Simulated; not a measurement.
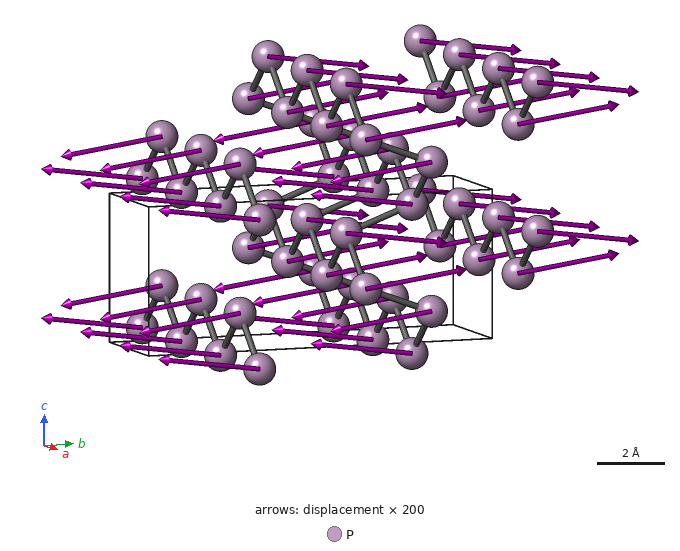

This is a relaxation of solid P (set up in Cmce). The starting structure is drawn; purple arrows show the displacements (the part carried along by the change of the cell is left out), 200 times their true length.

The picture is a ball-and-stick view of the conventional cell (2 times the calculation's cell), repeated 3 × 1 × 2 with one cell outlined, seen slightly off an axis. Lengths and directions refer to the drawn axes.

All numbers below come from DFT PBE, scalar-relativistic, plane waves, PAW. Set-up: plane-wave cutoff 420 eV; k-point mesh 12 × 12 × 8; occupations gaussian; smearing width 0.01 eV; no spin polarisation; cell and atoms relaxed; force threshold 0.005 eV/Å; at most 80 steps.

Describe the change and its energy.

Answer. Over 3 accepted moves (4 points after the start) the energy falls by 0.3 meV per atom. Largest force component: 0.024 eV/Å at the start, 0.003 eV/Å at the end. Pressure: −0.08 GPa at the start and 0.01 GPa at the end. The SCF was repeated once at an unchanged geometry on a basis and grid sized afresh for the cell, which shifted the energy by less than 0.05 meV per atom at most. The largest moves relative to the cell, 0.017 Å, are those of P atoms. Cell: a 3.319 → 3.310 Å (−0.3 %), b 11.114 → 11.285 Å (+1.5 %), c 4.547 → 4.558 Å (+0.2 %). Volume +1.5 %. The space group stays Cmce (No. 64). Cost: 67 s on 1 thread of Intel(R) Xeon(R) Platinum 8488C (Sapphire Rapids), on a shared host, peak memory 0.57 GiB.

Limits of the set-up: without a dispersion correction the spacing of layers or molecules that only dispersion holds together is unreliable.
